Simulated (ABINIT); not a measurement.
## Run report: ZnSe, geometry relaxation (part 2 of 2)

The same run, continued: ZnSe (F-43m, 2 atoms in the cell); Kohn-Sham DFT of a periodic cell, PBE, SG15 NC PBE v1.2, no spin polarisation (ABINIT 10.8.3); cutoff 1170.09 eV, 6×6×6 k-mesh, fermi-dirac of 0.05 eV. The structure derives from an entry of the Crystallography Open Database.

Geometry of the input (Å; fractional positions):
```
0.0000  2.8338  2.8338
2.8338  0.0000  2.8338
2.8338  2.8338  0.0000
Se 0.7500  0.7500  0.7500
Zn 0.0000  0.0000  0.0000
```

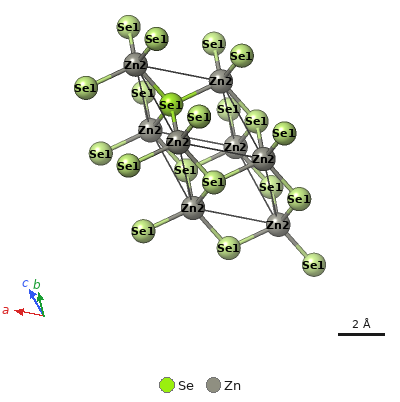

The geometry at step 2 of the log (ball-and-stick view of the cell of the calculation, seen at an oblique angle; neighbours outside the cell are drawn fainter; atoms are numbered from 1 in the order of the input).

The program's output, continued
```
--- !ResultsGS
iteration_state: {dtset: 1, itime: 2, icycle: 1, }
comment   : Summary of ground state results
lattice_vectors:
- [  0.0000000,   5.3670240,   5.3670240, ]
- [  5.3670240,   0.0000000,   5.3670240, ]
- [  5.3670240,   5.3670240,   0.0000000, ]
lattice_lengths: [   7.59012,    7.59012,    7.59012, ]
lattice_angles: [ 60.000,  60.000,  60.000, ] # degrees, (23, 13, 12)
lattice_volume:   3.0919367E+02
convergence: {deltae:  3.581E-12, res2:  9.173E-14, residm:  8.281E-11, diffor: null, }
etotal    :  -2.09672281E+02
entropy   :   0.00000000E+00
fermie    :   1.45375696E-01
cartesian_stress_tensor: # hartree/bohr^3
- [ -5.93279870E-05,   0.00000000E+00,   0.00000000E+00, ]
- [  0.00000000E+00,  -5.93279870E-05,   0.00000000E+00, ]
- [  0.00000000E+00,   0.00000000E+00,  -5.93279870E-05, ]
pressure_GPa:   1.7455E+00
xred      :
- [  7.5000E-01,   7.5000E-01,   7.5000E-01, Se]
- [  0.0000E+00,   0.0000E+00,   0.0000E+00, Zn]
cartesian_forces: # hartree/bohr
- [ -0.00000000E+00,  -0.00000000E+00,  -0.00000000E+00, ]
- [ -0.00000000E+00,  -0.00000000E+00,  -0.00000000E+00, ]
force_length_stats: {min:   0.00000000E+00, max:   0.00000000E+00, mean:   0.00000000E+00, }
...

 Integrated electronic density in atomic spheres:
 ------------------------------------------------
 Atom  Sphere_radius  Integrated_density
    1        2.00000          3.30867048
    2        2.00000         18.11482405

---OUTPUT-----------------------------------------------------------------------

 Cartesian coordinates (xcart) [bohr]
  8.05053592934980E+00  8.05053592934980E+00  8.05053592934980E+00
  0.00000000000000E+00  0.00000000000000E+00  0.00000000000000E+00
 Reduced coordinates (xred)
  7.50000000000000E-01  7.50000000000000E-01  7.50000000000000E-01
  0.00000000000000E+00  0.00000000000000E+00  0.00000000000000E+00
 Cartesian forces (fcart) [Ha/bohr]; max,rms= 0.00000E+00 0.00000E+00 (free atoms)
 -0.00000000000000E+00 -0.00000000000000E+00 -0.00000000000000E+00
 -0.00000000000000E+00 -0.00000000000000E+00 -0.00000000000000E+00
 Gradient of E wrt nuclear positions in reduced coordinates (gred)
  0.00000000000000E+00  0.00000000000000E+00  0.00000000000000E+00
  0.00000000000000E+00  0.00000000000000E+00  0.00000000000000E+00
 Scale of Primitive Cell (acell) [bohr]
  7.59011806377225E+00  7.59011806377225E+00  7.59011806377225E+00
 Real space primitive translations (rprimd) [bohr]
  0.00000000000000E+00  5.36702395289986E+00  5.36702395289986E+00
  5.36702395289986E+00  0.00000000000000E+00  5.36702395289986E+00
  5.36702395289986E+00  5.36702395289986E+00  0.00000000000000E+00
 Unitary Cell Volume (ucvol) [Bohr^3]=  3.09193671479463E+02
 Angles (23,13,12)= [degrees]
  6.00000000000000E+01  6.00000000000000E+01  6.00000000000000E+01
 Lengths [Bohr]
  7.59011806377225E+00  7.59011806377225E+00  7.59011806377225E+00
 Stress tensor in cartesian coordinates (strten) [Ha/bohr^3]
 -5.93279869947408E-05  0.00000000000000E+00  0.00000000000000E+00
  0.00000000000000E+00 -5.93279869947356E-05  0.00000000000000E+00
  0.00000000000000E+00  0.00000000000000E+00 -5.93279869947408E-05
 Total energy (etotal) [Ha]= -2.09672280727727E+02

 Difference of energy with previous step (new-old):
           Absolute (Ha)=-1.37115E-04
           Relative     =-6.53950E-07

--- Iteration: ( 3/50) Internal Cycle: (1/1)
--------------------------------------------------------------------------------

---SELF-CONSISTENT-FIELD CONVERGENCE--------------------------------------------

--- !BeginCycle
iteration_state: {dtset: 1, itime: 3, icycle: 1, }
solver: {iscf: 7, nstep: 80, nline: 4, wfoptalg: 0, }
tolerances: {tolvrs: 1.00E-12, }
...

     iter   Etot(hartree)      deltaE(h)  residm     vres2
 ETOT  1  -209.49511969245    -2.095E+02 2.444E-04 1.723E+03
 ETOT  2  -209.57160076593    -7.648E-02 9.746E-04 6.845E+02
 ETOT  3  -209.67197507284    -1.004E-01 3.521E-03 5.434E+00
 ETOT  4  -209.67250652457    -5.315E-04 2.463E-05 5.344E-01
 ETOT  5  -209.67253195157    -2.543E-05 1.999E-06 8.214E-02
 ETOT  6  -209.67254025382    -8.302E-06 7.527E-07 2.548E-04
 ETOT  7  -209.67254026648    -1.267E-08 3.071E-08 6.040E-05
 ETOT  8  -209.67254027094    -4.455E-09 1.995E-09 1.451E-06
 ETOT  9  -209.67254027097    -3.121E-11 5.947E-10 1.098E-07
 ETOT 10  -209.67254027100    -2.586E-11 5.804E-11 6.015E-10
 ETOT 11  -209.67254027099     1.009E-11 1.917E-11 4.895E-12
 ETOT 12  -209.67254027100    -1.231E-11 1.994E-12 2.035E-14

 At SCF step   12       vres2   =  2.04E-14 < tolvrs=  1.00E-12 =>converged.

 Cartesian components of stress tensor (hartree/bohr^3)
  sigma(1 1)= -2.55323309E-06  sigma(3 2)=  0.00000000E+00
  sigma(2 2)= -2.55323309E-06  sigma(3 1)=  0.00000000E+00
  sigma(3 3)= -2.55323309E-06  sigma(2 1)=  0.00000000E+00

--- !ResultsGS
iteration_state: {dtset: 1, itime: 3, icycle: 1, }
comment   : Summary of ground state results
lattice_vectors:
- [  0.0000000,   5.4162496,   5.4162496, ]
- [  5.4162496,   0.0000000,   5.4162496, ]
- [  5.4162496,   5.4162496,   0.0000000, ]
lattice_lengths: [   7.65973,    7.65973,    7.65973, ]
lattice_angles: [ 60.000,  60.000,  60.000, ] # degrees, (23, 13, 12)
lattice_volume:   3.1777960E+02
convergence: {deltae: -1.231E-11, res2:  2.035E-14, residm:  1.994E-12, diffor: null, }
etotal    :  -2.09672540E+02
entropy   :   0.00000000E+00
fermie    :   1.33269350E-01
cartesian_stress_tensor: # hartree/bohr^3
- [ -2.55323309E-06,   0.00000000E+00,   0.00000000E+00, ]
- [  0.00000000E+00,  -2.55323309E-06,   0.00000000E+00, ]
- [  0.00000000E+00,   0.00000000E+00,  -2.55323309E-06, ]
pressure_GPa:   7.5119E-02
xred      :
- [  7.5000E-01,   7.5000E-01,   7.5000E-01, Se]
- [  0.0000E+00,   0.0000E+00,   0.0000E+00, Zn]
cartesian_forces: # hartree/bohr
- [ -8.49607923E-32,   8.49607923E-32,   8.49607923E-32, ]
- [  8.49607923E-32,  -8.49607923E-32,  -8.49607923E-32, ]
force_length_stats: {min:   1.47156409E-31, max:   1.47156409E-31, mean:   1.47156409E-31, }
...

 Integrated electronic density in atomic spheres:
 ------------------------------------------------
 Atom  Sphere_radius  Integrated_density
    1        2.00000          3.26351380
    2        2.00000         18.09155022

---OUTPUT-----------------------------------------------------------------------

 Cartesian coordinates (xcart) [bohr]
  8.12437447271774E+00  8.12437447271774E+00  8.12437447271774E+00
  0.00000000000000E+00  0.00000000000000E+00  0.00000000000000E+00
 Reduced coordinates (xred)
  7.50000000000000E-01  7.50000000000000E-01  7.50000000000000E-01
  0.00000000000000E+00  0.00000000000000E+00  0.00000000000000E+00
 Cartesian forces (fcart) [Ha/bohr]; max,rms= 8.49608E-32 8.49608E-32 (free atoms)
 -8.49607922906936E-32  8.49607922906936E-32  8.49607922906936E-32
  8.49607922906936E-32 -8.49607922906936E-32 -8.49607922906936E-32
 Gradient of E wrt nuclear positions in reduced coordinates (gred)
 -9.20337722757847E-31  4.02804317191650E-47 -4.02804317191650E-47
  9.20337722757847E-31 -4.02804317191650E-47  4.02804317191650E-47
 Scale of Primitive Cell (acell) [bohr]
  7.65973371007679E+00  7.65973371007679E+00  7.65973371007679E+00
 Real space primitive translations (rprimd) [bohr]
  0.00000000000000E+00  5.41624964847849E+00  5.41624964847849E+00
  5.41624964847849E+00  0.00000000000000E+00  5.41624964847849E+00
  5.41624964847849E+00  5.41624964847849E+00  0.00000000000000E+00
 Unitary Cell Volume (ucvol) [Bohr^3]=  3.17779602334123E+02
 Angles (23,13,12)= [degrees]
  6.00000000000000E+01  6.00000000000000E+01  6.00000000000000E+01
 Lengths [Bohr]
  7.65973371007679E+00  7.65973371007679E+00  7.65973371007679E+00
 Stress tensor in cartesian coordinates (strten) [Ha/bohr^3]
 -2.55323309475593E-06  0.00000000000000E+00  0.00000000000000E+00
  0.00000000000000E+00 -2.55323309476113E-06  0.00000000000000E+00
  0.00000000000000E+00  0.00000000000000E+00 -2.55323309475940E-06
 Total energy (etotal) [Ha]= -2.09672540270999E+02

 Difference of energy with previous step (new-old):
           Absolute (Ha)=-2.59543E-04
           Relative     =-1.23785E-06

--- Iteration: ( 4/50) Internal Cycle: (1/1)
--------------------------------------------------------------------------------

---SELF-CONSISTENT-FIELD CONVERGENCE--------------------------------------------

--- !BeginCycle
iteration_state: {dtset: 1, itime: 4, icycle: 1, }
solver: {iscf: 7, nstep: 80, nline: 4, wfoptalg: 0, }
tolerances: {tolvrs: 1.00E-12, }
...

     iter   Etot(hartree)      deltaE(h)  residm     vres2
 ETOT  1  -209.67229339951    -2.097E+02 4.887E-07 2.777E+00
 ETOT  2  -209.67240535473    -1.120E-04 4.436E-07 8.479E-01
 ETOT  3  -209.67253562341    -1.303E-04 4.816E-06 4.624E-02
 ETOT  4  -209.67254070874    -5.085E-06 1.585E-07 1.206E-03
 ETOT  5  -209.67254080385    -9.511E-08 4.660E-08 6.319E-05
 ETOT  6  -209.67254080576    -1.913E-09 7.227E-10 6.564E-07
 ETOT  7  -209.67254080582    -5.787E-11 3.631E-10 1.925E-08
 ETOT  8  -209.67254080583    -1.077E-11 1.479E-11 2.338E-09
 ETOT  9  -209.67254080581     1.782E-11 1.492E-11 8.643E-11
 ETOT 10  -209.67254080581     6.708E-12 4.778E-13 2.472E-12
 ETOT 11  -209.67254080581    -2.615E-12 5.487E-13 5.649E-15

 At SCF step   11       vres2   =  5.65E-15 < tolvrs=  1.00E-12 =>converged.

 Cartesian components of stress tensor (hartree/bohr^3)
  sigma(1 1)= -1.16014018E-07  sigma(3 2)=  0.00000000E+00
  sigma(2 2)= -1.16014017E-07  sigma(3 1)=  0.00000000E+00
  sigma(3 3)= -1.16014017E-07  sigma(2 1)=  0.00000000E+00

--- !ResultsGS
iteration_state: {dtset: 1, itime: 4, icycle: 1, }
comment   : Summary of ground state results
lattice_vectors:
- [  0.0000000,   5.4185277,   5.4185277, ]
- [  5.4185277,   0.0000000,   5.4185277, ]
- [  5.4185277,   5.4185277,   0.0000000, ]
lattice_lengths: [   7.66296,    7.66296,    7.66296, ]
lattice_angles: [ 60.000,  60.000,  60.000, ] # degrees, (23, 13, 12)
lattice_volume:   3.1818074E+02
convergence: {deltae: -2.615E-12, res2:  5.649E-15, residm:  5.487E-13, diffor: null, }
etotal    :  -2.09672541E+02
entropy   :   0.00000000E+00
fermie    :   1.32720866E-01
cartesian_stress_tensor: # hartree/bohr^3
- [ -1.16014018E-07,   0.00000000E+00,   0.00000000E+00, ]
- [  0.00000000E+00,  -1.16014017E-07,   0.00000000E+00, ]
- [  0.00000000E+00,   0.00000000E+00,  -1.16014017E-07, ]
pressure_GPa:   3.4133E-03
xred      :
- [  7.5000E-01,   7.5000E-01,   7.5000E-01, Se]
- [ -2.5184E-32,   8.3946E-33,   8.3946E-33, Zn]
cartesian_forces: # hartree/bohr
- [ -0.00000000E+00,  -0.00000000E+00,  -0.00000000E+00, ]
- [ -0.00000000E+00,  -0.00000000E+00,  -0.00000000E+00, ]
force_length_stats: {min:   0.00000000E+00, max:   0.00000000E+00, mean:   0.00000000E+00, }
...

 Integrated electronic density in atomic spheres:
 ------------------------------------------------
 Atom  Sphere_radius  Integrated_density
    1        2.00000          3.26587471
    2        2.00000         18.09271214

---OUTPUT-----------------------------------------------------------------------

 Cartesian coordinates (xcart) [bohr]
  8.12779156282470E+00  8.12779156282470E+00  8.12779156282470E+00
  9.09723549942975E-32 -9.09723549942975E-32 -9.09723549942974E-32
 Reduced coordinates (xred)
  7.50000000000000E-01  7.50000000000000E-01  7.50000000000000E-01
 -2.51836919235701E-32  8.39456397452336E-33  8.39456397452335E-33
 Cartesian forces (fcart) [Ha/bohr]; max,rms= 0.00000E+00 0.00000E+00 (free atoms)
 -0.00000000000000E+00 -0.00000000000000E+00 -0.00000000000000E+00
 -0.00000000000000E+00 -0.00000000000000E+00 -0.00000000000000E+00
 Gradient of E wrt nuclear positions in reduced coordinates (gred)
  0.00000000000000E+00  0.00000000000000E+00  0.00000000000000E+00
  0.00000000000000E+00  0.00000000000000E+00  0.00000000000000E+00
 Scale of Primitive Cell (acell) [bohr]
  7.66295537352554E+00  7.66295537352554E+00  7.66295537352554E+00
 Real space primitive translations (rprimd) [bohr]
  0.00000000000000E+00  5.41852770854980E+00  5.41852770854980E+00
  5.41852770854980E+00  0.00000000000000E+00  5.41852770854980E+00
  5.41852770854980E+00  5.41852770854980E+00  0.00000000000000E+00
 Unitary Cell Volume (ucvol) [Bohr^3]=  3.18180742749993E+02
 Angles (23,13,12)= [degrees]
  6.00000000000000E+01  6.00000000000000E+01  6.00000000000000E+01
 Lengths [Bohr]
  7.66295537352553E+00  7.66295537352553E+00  7.66295537352553E+00
 Stress tensor in cartesian coordinates (strten) [Ha/bohr^3]
 -1.16014017500360E-07  0.00000000000000E+00  0.00000000000000E+00
  0.00000000000000E+00 -1.16014017496890E-07  0.00000000000000E+00
  0.00000000000000E+00  0.00000000000000E+00 -1.16014017498625E-07
 Total energy (etotal) [Ha]= -2.09672540805808E+02

 Difference of energy with previous step (new-old):
           Absolute (Ha)=-5.34809E-07
           Relative     =-2.55069E-09

 At Broyd/MD step   4, gradients are converged :
  max grad (force/stress) = 1.1601E-05 < tolmxf= 2.0000E-05 ha/bohr (free atoms)

================================================================================

 ----iterations are completed or convergence reached----

 Mean square residual over all n,k,spin=   28.160E-16; max=  54.873E-14
 reduced coordinates (array xred) for    2 atoms
       0.750000000000      0.750000000000      0.750000000000
      -0.000000000000      0.000000000000      0.000000000000
 rms dE/dt=  0.0000E+00; max dE/dt=  0.0000E+00; dE/dt below (all hartree)
    1       0.000000000000      0.000000000000      0.000000000000
    2       0.000000000000      0.000000000000      0.000000000000

 cartesian coordinates (angstrom) at end:
    1      4.30104206709863     4.30104206709863     4.30104206709863
    2      0.00000000000000    -0.00000000000000    -0.00000000000000

 cartesian forces (hartree/bohr) at end:
    1     -0.00000000000000    -0.00000000000000    -0.00000000000000
    2     -0.00000000000000    -0.00000000000000    -0.00000000000000
 frms,max,avg= 0.0000000E+00 0.0000000E+00   0.000E+00  0.000E+00  0.000E+00 h/b

 cartesian forces (eV/Angstrom) at end:
    1     -0.00000000000000    -0.00000000000000    -0.00000000000000
    2     -0.00000000000000    -0.00000000000000    -0.00000000000000
 frms,max,avg= 0.0000000E+00 0.0000000E+00   0.000E+00  0.000E+00  0.000E+00 e/A
 length scales=  7.662955373526  7.662955373526  7.662955373526 bohr
              =  4.055061349085  4.055061349085  4.055061349085 angstroms
 Fermi (or HOMO) energy (hartree) =   0.13272   Average Vxc (hartree)=  -0.33682
 Eigenvalues (hartree) for nkpt=  16  k points:
 kpt#   1, nband= 17, wtk=  0.00463, kpt=  0.0000  0.0000  0.0000 (reduced coord)
  -4.48939   -2.80487   -2.80487   -2.80487   -0.36855   -0.12553   -0.12553   -0.12553
  -0.11322   -0.11322    0.11080    0.11080    0.11080    0.15254    0.32427    0.32427
   0.32427
      occupation numbers for kpt#   1
   2.00000    2.00000    2.00000    2.00000    2.00000    2.00000    2.00000    2.00000
   2.00000    2.00000    1.99999    1.99999    1.99999    0.00004    0.00000    0.00000
   0.00000
 prteigrs : prtvol=0 or 1, do not print more k-points.

--- !EnergyTerms
iteration_state     : {dtset: 1, itime: 4, icycle: 1, }
comment             : Components of total free energy in Hartree
kinetic             :  8.82830214011802E+01
hartree             :  9.05801396331489E+01
xc                  : -2.02979787036618E+01
Ewald energy        : -1.01109776261846E+02
psp_core            :  3.36911432727011E+00
local_psp           : -2.06161195680718E+02
non_local_psp       : -6.43358655123846E+01
internal            : -2.09672540797011E+02
'-kT*entropy'       : -8.79688974722819E-09
total_energy        : -2.09672540805808E+02
total_energy_eV     : -5.70548049304306E+03
band_energy         : -2.75225304362398E+01
...

 Cartesian components of stress tensor (hartree/bohr^3)
  sigma(1 1)= -1.16014018E-07  sigma(3 2)=  0.00000000E+00
  sigma(2 2)= -1.16014017E-07  sigma(3 1)=  0.00000000E+00
  sigma(3 3)= -1.16014017E-07  sigma(2 1)=  0.00000000E+00

-Cartesian components of stress tensor (GPa)         [Pressure=  3.4133E-03 GPa]
- sigma(1 1)= -3.41325024E-03  sigma(3 2)=  0.00000000E+00
- sigma(2 2)= -3.41325024E-03  sigma(3 1)=  0.00000000E+00
- sigma(3 3)= -3.41325024E-03  sigma(2 1)=  0.00000000E+00

== END DATASET(S) ==============================================================
================================================================================

 -outvars: echo values of variables after computation  --------
            acell      7.6629553735E+00  7.6629553735E+00  7.6629553735E+00 Bohr
           etotal     -2.0967254081E+02
            fcart     -0.0000000000E+00 -0.0000000000E+00 -0.0000000000E+00
                      -0.0000000000E+00 -0.0000000000E+00 -0.0000000000E+00
            rprim      0.0000000000E+00  7.0710678119E-01  7.0710678119E-01
                       7.0710678119E-01  0.0000000000E+00  7.0710678119E-01
                       7.0710678119E-01  7.0710678119E-01  0.0000000000E+00
           strten     -1.1601401750E-07 -1.1601401750E-07 -1.1601401750E-07
                       0.0000000000E+00  0.0000000000E+00  0.0000000000E+00
           xangst      4.3010420671E+00  4.3010420671E+00  4.3010420671E+00
                       4.8140497053E-32 -4.8140497053E-32 -4.8140497053E-32
             xred      7.5000000000E-01  7.5000000000E-01  7.5000000000E-01
                      -2.5183691924E-32  8.3945639745E-33  8.3945639745E-33
 Calculation completed.
```

Trajectory as extended XYZ (Å, eV, eV/Å), 4 frames, from step=0 to step=3
```
2
Lattice="0.0000 2.8338 2.8338 2.8338 0.0000 2.8338 2.8338 2.8338 0.0000" Properties=species:S:1:pos:R:3:forces:R:3 step=0 energy=-5705.46969
Se    4.2507    4.2507    4.2507    0.0000   0.0000   0.0000
Zn    0.0000    0.0000    0.0000    0.0000   0.0000   0.0000
2
Lattice="0.0000 2.8401 2.8401 2.8401 0.0000 2.8401 2.8401 2.8401 0.0000" Properties=species:S:1:pos:R:3:forces:R:3 step=1 energy=-5705.47342
Se    4.2602    4.2602    4.2602    0.0000   0.0000   0.0000
Zn    0.0000    0.0000    0.0000    0.0000   0.0000   0.0000
2
Lattice="0.0000 2.8662 2.8662 2.8662 0.0000 2.8662 2.8662 2.8662 0.0000" Properties=species:S:1:pos:R:3:forces:R:3 step=2 energy=-5705.48048
Se    4.2992    4.2992    4.2992    0.0000   0.0000   0.0000
Zn    0.0000    0.0000    0.0000    0.0000   0.0000   0.0000
2
Lattice="0.0000 2.8674 2.8674 2.8674 0.0000 2.8674 2.8674 2.8674 0.0000" Properties=species:S:1:pos:R:3:forces:R:3 step=3 energy=-5705.48049
Se    4.3010    4.3010    4.3010    0.0000   0.0000   0.0000
Zn    0.0000    0.0000    0.0000    0.0000   0.0000   0.0000
```

Results in brief

- outcome: converged
- space group (tolerance 0.01 Å): F-43m (216)
- electrons treated: 26
- free energy: −5705.4805 eV
- Fermi energy: 3.612 eV
- gap on the k-point mesh: 1.14 eV
- pressure: 0.00 GPa
- final volume: 47.15 Å³
- largest force (length of the vector) at the end: under 0.001 eV/Å
- final cell: a = 4.055 Å, b = 4.055 Å, c = 4.055 Å, α = 60.00°, β = 60.00°, γ = 60.00°
- hardware: 1 thread of Arm Neoverse V1, 24 GiB of memory available, shared host
